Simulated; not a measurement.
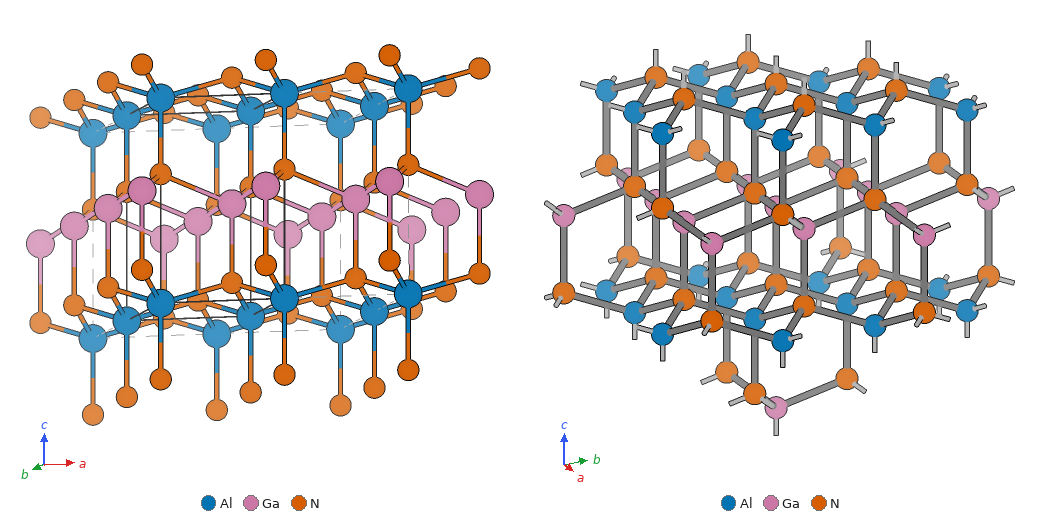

Left: the structure. Right: its underlying net. Nodes are coloured by element. Short stubs are edges that leave the cut-out.

AlGaN₂ (space group P3m1, No. 156). Coordinates: the input geometry of an electronic-structure calculation (not necessarily at equilibrium).

Bonds are taken as Al–N below 2.1 Å and Ga–N below 2.2 Å. The graph is simplified in the usual way: terminal and isolated atoms are pruned, two-connected atoms become edges.

The result is a uninodal 4-connected, three-periodic net: Al, Ga and N are 4-connected nodes. It is the lon net, known from lonsdaleite, wurtzite and tridymite. It is a single net, without interpenetration.

```csv
node,links,point symbol,coordination sequence
"Al, Ga and N",4,6^6,4 12 25 44 67 96 130 170 214 264
```

The PBEsol single point behind this (4 atoms in its input) took 2.5 s on one thread (processor not recorded). The program was a development build.
